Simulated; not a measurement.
**MgCd$_{3}$: densities and their changes**

Space group Pmm2. The cell comes from a database of computed structures, not from a measurement.

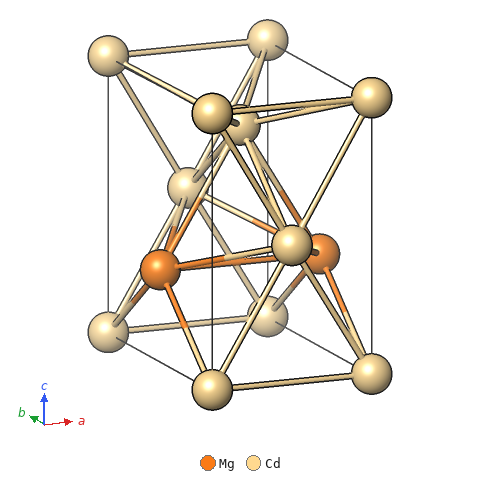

The conventional cell.

The calculation's input:

```
crystal:
  lattice:
    - [3.22872012, 0.0, 0.0]
    - [0.0, 4.96999356, 0.0]
    - [0.0, 0.0, 5.30427066]
  atoms:
    - { symbol: Mg, position: [0.0, 0.5, 0.33456] }
    - { symbol: Cd, position: [0.0, 0.0, 0.00403368] }
    - { symbol: Cd, position: [0.5, 0.0, 0.4980381] }
    - { symbol: Cd, position: [0.5, 0.5, 0.83003522] }
basis:
  ecutwfc: 420
  fft_grid_basis: typed
kpoints:
  mp_grid: { grid: [10, 8, 6] }
hamiltonian:
  xc: pbesol
  pseudopotentials: { kind: paw }
scf:
  occupations: { method: gaussian, width: 0.05 }
output:
  forces: true
  stress: true
  eigenvalues: true
  bader: true
  write_density: true
  volumetric_format: npy
  elf: true
```

Launched as:

```sh
dft run input.yaml --threads 1 --pin off --max-ram 2560MiB --backend cpu --events-out ev --progress --plain --runs-dir out
```

The picture shows the conventional cell (a = 3.23 Å, b = 4.97 Å, c = 5.30 Å, α = 90.00°, β = 90.00°, γ = 90.00°).

These are results of DFT PBEsol, scalar-relativistic, plane waves, PAW, not measurements.

Core electrons are frozen (PAW), so the maps are meaningful between the atoms, not at the nuclei.

Part 1: Bonding charge

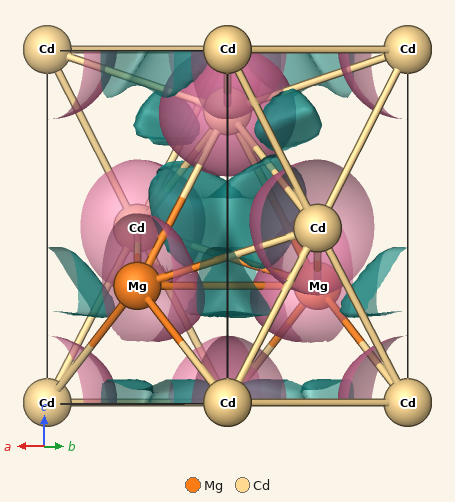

Deformation density (self-consistent density less superposed neutral spherical atoms): teal surfaces at +0.02 and pink ones at −0.02 e/Å³, in the conventional cell seen along [110] (the regions close to the nuclei are left out). Cores are masked to 0.9 Å (Mg) and 0.9 Å (Cd).

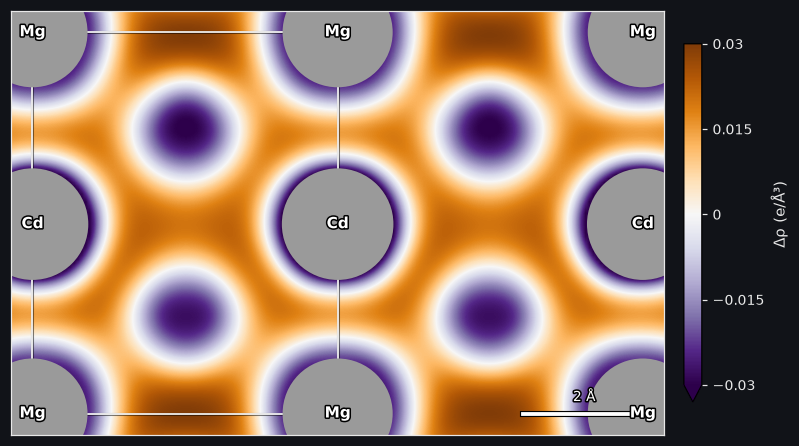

Second picture: a map on the (101̄) plane of the conventional cell, with grey discs over the atomic cores.

Where does charge go when the atoms form this crystal?

Answer. Cd–Mg (3.04 Å): Δρ is +0.012 e/Å³ at the midpoint.
Cd–Cd (3.05 Å): Δρ is +0.02 e/Å³ at the midpoint (this contact isn't in the plane drawn).
Mg–Mg (3.23 Å): Δρ is +0.005 e/Å³ at the midpoint (this contact isn't in the plane drawn).
Over the whole cell, outside the masked cores, the largest gain, 0.03 e/Å³, lies 1.7 Å from a cadmium nucleus and 2.1 Å from a magnesium one, and the largest loss lies at the edge of the masked core of Cd.
The rearranged charge, half the integral of |Δρ|, is about 0.17 e an atom.

Part 2: States by energy

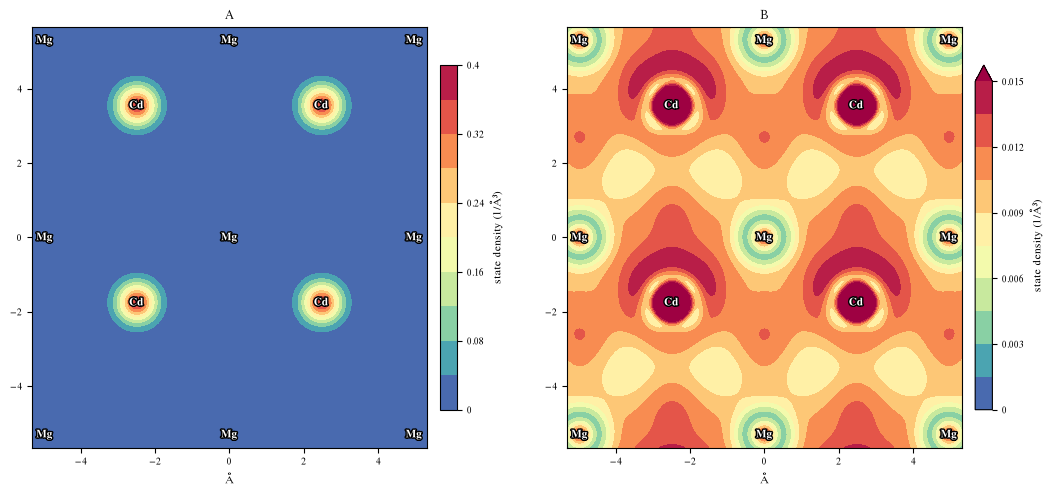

MgCd$_{3}$: densities of the states in two energy windows, on the (100) plane of the conventional cell.

The windows, about the Fermi level, are −9.7 to −6.5 eV and −6.5 to −3.2 eV. Which panel shows which?

Answer. Panel A: −9.7 to −6.5 eV, the lower third of the occupied valence band, mainly Cd 4d (95 %).
Panel B: −6.5 to −3.2 eV, the middle third of the occupied valence band, mainly Cd 5s (75 %) and Mg 3s (20 %).
The characters are Löwdin shares on a minimal set of atomic orbitals.

Part 3: Moving an atom

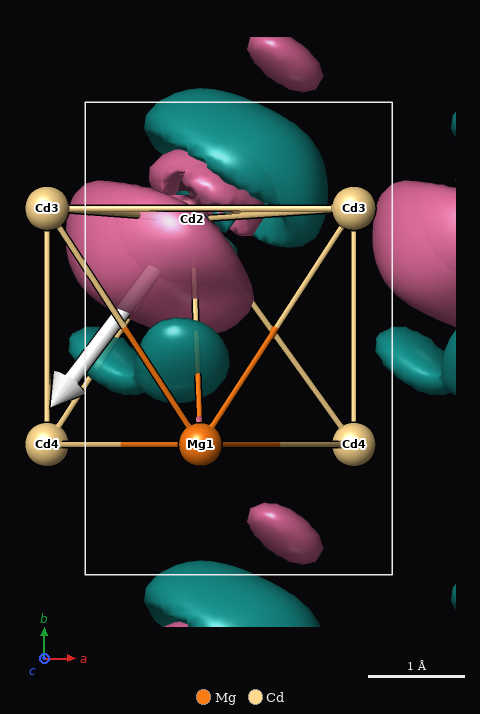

Cd2 was moved by 0.15 Å roughly along [−2 −2 1] in the axes of the cell drawn (arrow, not to scale). Change of the density less the rigid motion of the neutral atom's own density: teal surfaces at +0.004 and pink ones at −0.004 e/Å³, in the cell of the calculation (origin moved) seen along the c axis.

How do the electrons respond beyond following the atom?

Answer. About 0.06 e is rearranged in the cell. Outside the cores the largest gain, 0.012 e/Å³, lies 1.1 Å from a cadmium nucleus, and the largest loss lies at the edge of the masked core of Cd.

How much does the computed force on the atom change?

Answer. The force on it changes by 0.32 eV/Å along the move, against it: a stiffness of about 2.1 eV/Å² for this sublattice shift.

Part 4: Change of volume

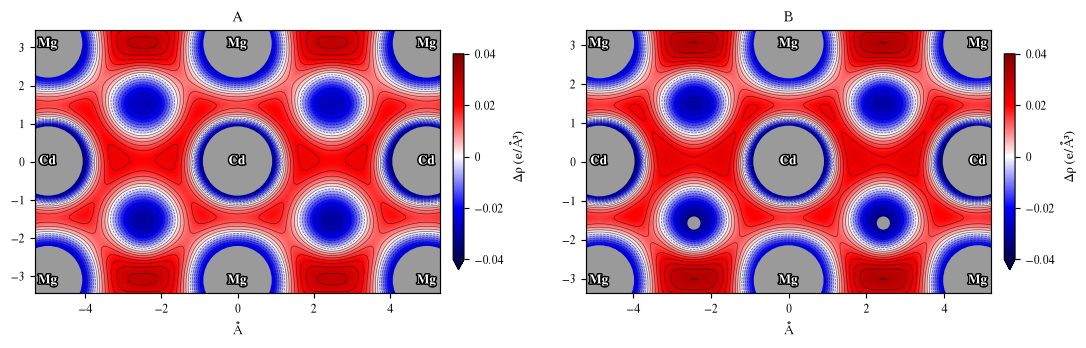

MgCd$_{3}$: deformation density on the (101) plane of the conventional cell at two volumes, with the same fractional coordinates and one colour scale. Grey discs cover the cores. Panel B has 94 % of the volume of panel A.

How do bonds, bonding charge and pressure respond to this change of volume?

Answer. From A to B, Cd–Mg goes from 3.04 to 2.98 Å, and Δρ at its midpoint stays at +0.012 e/Å³.
- The pressure is −1.5 GPa in A and 1.9 GPa in B.
- The rearranged charge is 0.17 e an atom in A and 0.17 e in B.

Part 5: Putting it together

The two pressures give a mean stiffness −ΔP/Δln V of about 56 GPa over this range, with the atoms held at their fractional positions.

Run times: 4 timed runs behind this (inputs of 4 atoms) took 63 s to 2.4 min of wall time each, on one thread of Arm Neoverse N1. The hosts were shared, so the times are rough. The program was a development build.
